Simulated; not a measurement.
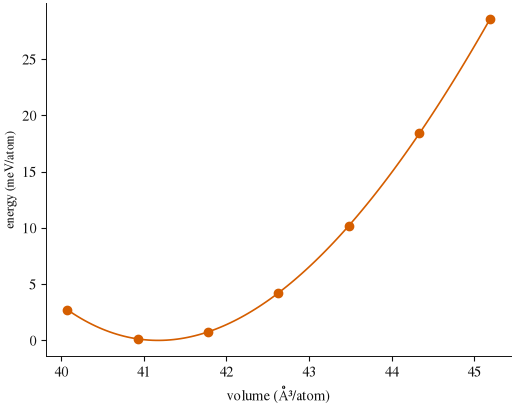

Plotted: energy against volume for I, space group Cmce (No. 64).

Structure:
```
I
1.0
     3.63503   -2.39502    0.00000
     3.63503    2.39502    0.00000
     0.00000    0.00000    9.79344
I
4
Direct
  0.64930 0.35070 0.38440
  0.14930 0.85070 0.11560
  0.35070 0.64930 0.61560
  0.85070 0.14930 0.88440
```

Computed with an electronic-structure code: plane-wave DFT, no spin polarisation; energies at scaled volumes of the given cell, shape and fractions fixed, counted from the fit's minimum, third-order Birch-Murnaghan fit. Level: LDA.

k mesh 7×7×3; occupations Fermi–Dirac; smearing width 0.05 eV; potentials built-in PAW; wave cutoff 420 eV; density cutoff 1680 eV.

From this curve and the settings, what does the calculation give for the pressure at the same points?

The pressure falls from 0.82 GPa at volume 40.07 Å³/atom to −2.07 GPa at 45.19 Å³/atom, and changes sign near 41.18 Å³/atom.

```json
{"volume (Å³/atom)": "40.07", "pressure (GPa)": "0.82"}
{"volume (Å³/atom)": "40.93", "pressure (GPa)": "0.17"}
{"volume (Å³/atom)": "41.78", "pressure (GPa)": "-0.40"}
{"volume (Å³/atom)": "42.63", "pressure (GPa)": "-0.90"}
{"volume (Å³/atom)": "43.48", "pressure (GPa)": "-1.34"}
{"volume (Å³/atom)": "44.34", "pressure (GPa)": "-1.73"}
{"volume (Å³/atom)": "45.19", "pressure (GPa)": "-2.07"}
```

Keep in mind: the atomic fractions, and in a volume scan the shape, are frozen while scaling, which makes layered, chain and framework solids too stiff.

Timing: the LDA equation of state behind this (4 atoms in its input) needed 51 s of wall time on 2 threads of Arm Neoverse V1. The host was shared with other jobs. The program was a development build.
